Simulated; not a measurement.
## Energy of GaN along a shift of atoms along one path

System: GaN (Cc, 4 atoms in the cell).
Method: DFT r2SCAN, scalar-relativistic, plane waves, PAW, no spin polarisation.

The 5 runs differ only in the geometry, by a shift of atoms along one path in a fixed cell. The shift s is measured from run 3: N3 moves along the Cartesian direction (−1.00, 0.00, 0.00), and Ga1, Ga2 and N4 with it in fixed proportion. The structure derives from an entry of the Crystallography Open Database.

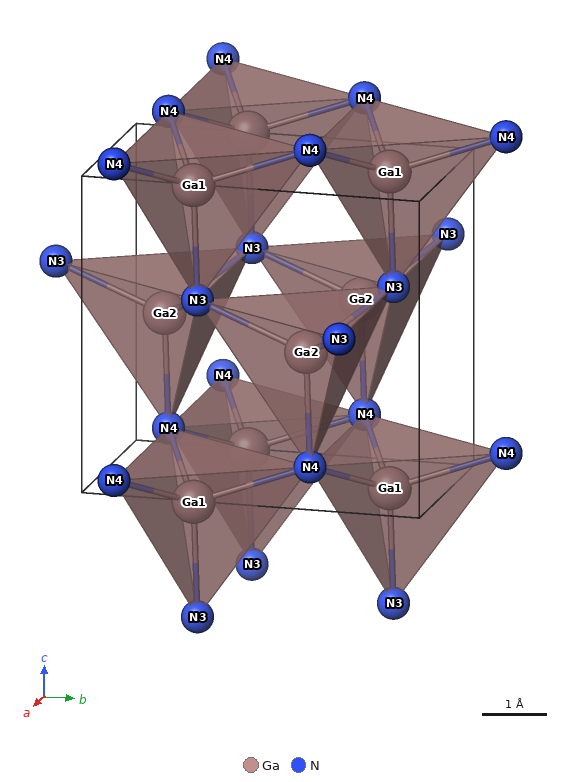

Figure 1. The structure of run 3 (polyhedral view of the cell 2 times as large as that of the calculation, set on its symmetry axes, seen slightly off an axis; polyhedra are completed across the faces of the cell; atoms are numbered from 1 in the order of the input). An atom can appear more than once, as a periodic image.

### Input of run 3
```yaml
crystal:
  lattice:
    - [3.1799996605, 0.0, 0.0]
    - [-1.5899998303, 2.75396049, 0.0]
    - [0.0, 0.0, 5.166]
  atoms:
    - { symbol: Ga, position: [0.3214881098, 0.6666666667, 0.0] }
    - { symbol: Ga, position: [0.6548214431, 0.3333333333, 0.5] }
    - { symbol: "N", position: [0.3922956038, 0.6666666667, 0.375] }
    - { symbol: "N", position: [0.7256289371, 0.3333333333, 0.875] }
basis:
  ecutwfc: 500
kpoints:
  mp_grid: { grid: [12, 12, 6] }
hamiltonian:
  xc: r2scan
scf:
  occupations: { method: gaussian, width: 0.05 }
output:
  forces: true
  stress: true
  eigenvalues: true
```

Command:
```bash
dft run input.yaml --threads 2 --pin off --max-ram 5120MiB --backend cpu --events-out ev --progress --plain --runs-dir out
```

Run 2 differs from it as follows:
```diff
-    - { symbol: Ga, position: [0.3214881098, 0.6666666667, 0.0] }
-    - { symbol: Ga, position: [0.6548214431, 0.3333333333, 0.5] }
-    - { symbol: "N", position: [0.3922956038, 0.6666666667, 0.375] }
-    - { symbol: "N", position: [0.7256289371, 0.3333333333, 0.875] }
+    - { symbol: Ga, position: [0.3191190651, 0.6666666667, 0.0] }
+    - { symbol: Ga, position: [0.6524523984, 0.3333333333, 0.5] }
+    - { symbol: "N", position: [0.4040880579, 0.6666666667, 0.375] }
+    - { symbol: "N", position: [0.7374213912, 0.3333333333, 0.875] }
```

### Results, with one run withheld

```csv
run,shift s of N3 (Å),"free energy per atom, from the lowest run given (meV)",pressure (GPa),gap on the mesh (eV),force along the path (eV/Å)
1,−0.0750,288.07,12.27,2.10,11.387
2,−0.0375,?,?,?,?
3,0.0000,111.15,6.64,2.15,7.592
4,0.0750,0.00,3.04,2.24,4.337
5,0.3375,47.95,4.60,2.19,−5.910
```

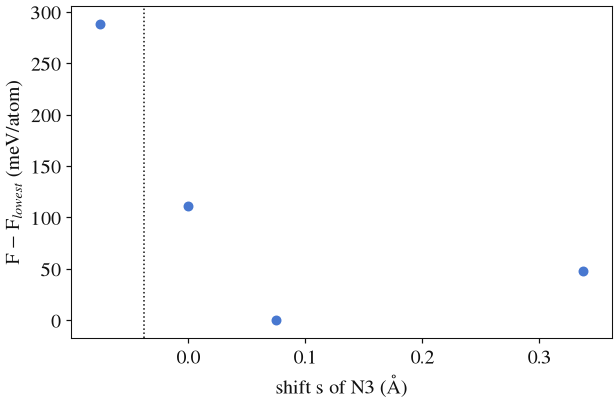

Figure 2. Free energy per atom of the runs given; the dotted line marks run 2.

Estimate the energy of run 2 from the others.

A quadratic polynomial in the coordinate, fitted to the 4 runs given, misses them by at most 2.66 meV per atom. With x = s − 0.0844, it reads F = −12.119 − 1059.4 x + 5125.6 x² (meV per atom). At run 2 it gives 193.19 meV per atom, and the run itself gives 190.72. The slope of the fit gives a force −dF/ds of 9.236 eV/Å along the path (summed over the atoms that move), and the printed forces give 9.409 eV/Å. The fit has its minimum at s = 0.1877 Å. The gap on the mesh lies between 2.10 eV (run 1) and 2.24 eV (run 4); run 2 has 2.12 eV. These are gaps of this functional on this mesh, which can miss the band edges; they aren't the measured gap.

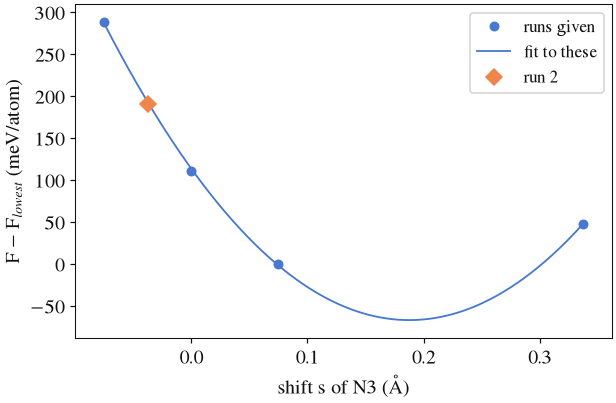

Figure 3. The fit and the withheld run.

### Output, shortened to warnings, some set-up lines, iterations and results (run 2)
```
Basis set: ecut = 500 eV, 1129 PW (Γ), exchange–correlation on 96×96×160 points (64 copies of the dense FFT grid, shifted against one another)
Symmetry: 2 space group operations
k-points: 242 of 864 (time reversal used)
Initial density: superposition of atomic densities (neutral atoms: chi_scale 0, normalization atom), corrected by the library's trained network
[...]
SCF iter   1: F=—  HF=-8351.706417 eV  |F-HF|=—  |Δ(HF+E_count)|=         —  Δρ=1.27e-2  dr2=2.88e-2  dr2_τ=2.19e-1  ethr=1.77e-3  ⟨swp⟩=5.1  Hψ=22045  notcnv=0
SCF iter   2: F=—  HF=-8351.769286 eV  |F-HF|=—  |Δ(HF+E_count)|=   6.29e-2  Δρ=5.96e-3  dr2=9.90e-3  dr2_τ=2.88e-4  ethr=8.01e-5  ⟨swp⟩=2.0  Hψ=12584  notcnv=0
SCF iter   3: F=—  HF=-8351.768564 eV  |F-HF|=—  |Δ(HF+E_count)|=   7.22e-4  Δρ=3.66e-3  dr2=2.61e-3  dr2_τ=1.01e-4  ethr=2.75e-5  ⟨swp⟩=2.4  Hψ=9480  notcnv=0
SCF iter   4: F=—  HF=-8351.768516 eV  |F-HF|=—  |Δ(HF+E_count)|=   4.87e-5  Δρ=3.36e-4  dr2=2.89e-5  dr2_τ=1.06e-5  ethr=7.26e-6  ⟨swp⟩=2.0  Hψ=9676  notcnv=0
SCF iter   5: F=—  HF=-8351.768542 eV  |F-HF|=—  |Δ(HF+E_count)|=   2.66e-5  Δρ=1.41e-4  dr2=4.89e-6  dr2_τ=4.57e-7  ethr=8.02e-8  ⟨swp⟩=2.8  Hψ=10943  notcnv=0
SCF iter   6: F=—  HF=-8351.768547 eV  |F-HF|=—  |Δ(HF+E_count)|=   4.98e-6  Δρ=2.62e-5  dr2=3.32e-7  dr2_τ=1.32e-8  ethr=1.36e-8  ⟨swp⟩=2.8  Hψ=9679  notcnv=0
SCF iter   7: F=-8351.768547 eV  HF=-8351.768547 eV  |F-HF|=3.80e-8  |Δ(HF+E_count)|=   4.93e-8  Δρ=1.21e-5  dr2=6.64e-8  dr2_τ=3.65e-9  ethr=2.78e-10  ⟨swp⟩=6.0  Hψ=25089  …
SCF 1 converged in 7 iterations: F = -8351.768547 eV  dr2 = 6.64e-8
SCF converged after 7 iterations
Free energy (F): -8351.768547 eV
Harris-Foulkes:  -8351.768547 eV  (|F-HF|=3.80e-8)
Internal energy: -8351.768547 eV  (E = F + TS)
E sigma→0 (E₀):  -8351.768547 eV
Fermi energy:    10.902381 eV
--- Per-component energies (eV) ---
  E_band       = -30.058127
  E_kinetic    = 496.596357
  E_local      = -3916.307474  (includes V_loc(G=0)·N_el)
  E_nonlocal   = 952.568262
  E_hartree    = 1805.863721
  E_xc         = -244.435690
  E_vxc        = -288.481665  (∫ρ·V_xc dr)
  E_paw        = -4273.228261  (= ΣΔE_a)
  E_vpaw       = -901.926036  (= ΣTr[D̂ρ^β])
  E_aug_tail   = -0.000056  (compensation charges beyond the density's cutoff)
  E_vtau       = 15.760719  (kinetic-family band-sum trace: ∫τ·v_τ [+ j·A + Jᵃ·Aᵃ] dr)
  E_ewald      = -3171.460138
  E_core_change = -1.365269  (= ΣΔE_core)
  E_smearing   = -0.000000  (= −TS)
  E_closure    = -0.000000  (closes the sum)
  Σ components = -8351.768547   (vs F -8351.768547, Δ=0.00e0)
--- Forces (eV/Å), atoms counted from 1 ---
  atom   1  Ga     3.91755571     1.70424375     1.10463303
  atom   2  Ga     3.91755571    -1.70424375     1.10463303
  atom   3  N     -3.91752885     1.78750036    -1.10461514
  atom   4  N     -3.91752885    -1.78750036    -1.10461514
  max |Σ_I F_I| component: 5.37e-5 eV/Å
--- Stress (GPa, compression-positive) ---
       16.195159       0.000000      12.465216
        0.000000       7.344014       0.000000
       12.465219       0.000000       4.005486
  P = ⅓ Tr σ = 9.1816 GPa (91.816 kbar)
```

Cost: 5 timed runs behind this (r2SCAN single point; inputs of 4 atoms) took 6.7 to 7.7 s of wall time each (median 7.6 s), on 2 threads of AMD EPYC 9R45 (Zen 5). The hosts were shared, and the program was a development build.
